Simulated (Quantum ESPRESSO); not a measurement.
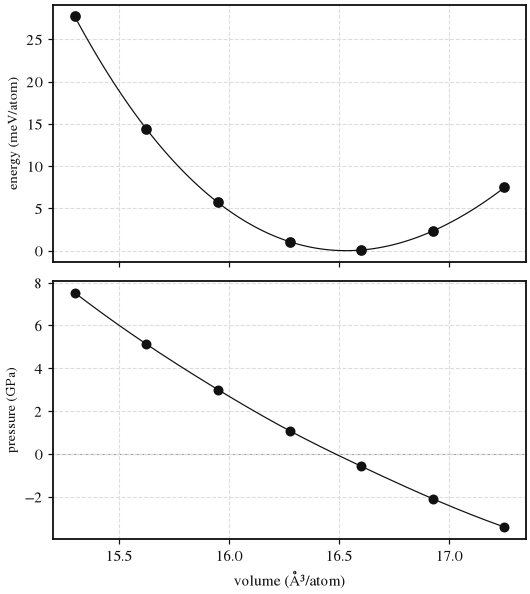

The plot gives the computed energy and pressure against volume for Cu₂Se, space group Fm-3m (No. 225).

Cell as given: a = 4.103 Å, b = 4.103 Å, c = 4.103 Å, α = 60.00°, β = 60.00°, γ = 60.00°; 3 atoms.

Calculation (Quantum ESPRESSO 7.5): plane-wave DFT, no spin polarisation; energies at scaled volumes of the given cell, shape and fractions fixed, counted from the fit's minimum, third-order Birch-Murnaghan fit. Level: PBE.

k mesh 8×8×8; occupations Fermi–Dirac; smearing width 0.05 eV; potentials SSSP 1.3 efficiency PBE; wave cutoff 748.3 eV; density cutoff 5987 eV.

Tabulate the plotted points.

```csv
volume (Å³/atom),energy (meV/atom),pressure (GPa)
15.30,27.70,7.53
15.63,14.40,5.13
15.95,5.69,3.00
16.28,1.07,1.08
16.60,0.06,-0.58
16.93,2.33,-2.10
17.25,7.47,-3.42
```

Run time: the PBE equation of state behind this (3 atoms in its input) needed 5.2 min of wall time on one thread of Arm Neoverse V1. The command was `OMP_NUM_THREADS=1 pw.x -in pw.in > pw.out`. The host was shared with other jobs, which can slow a run.
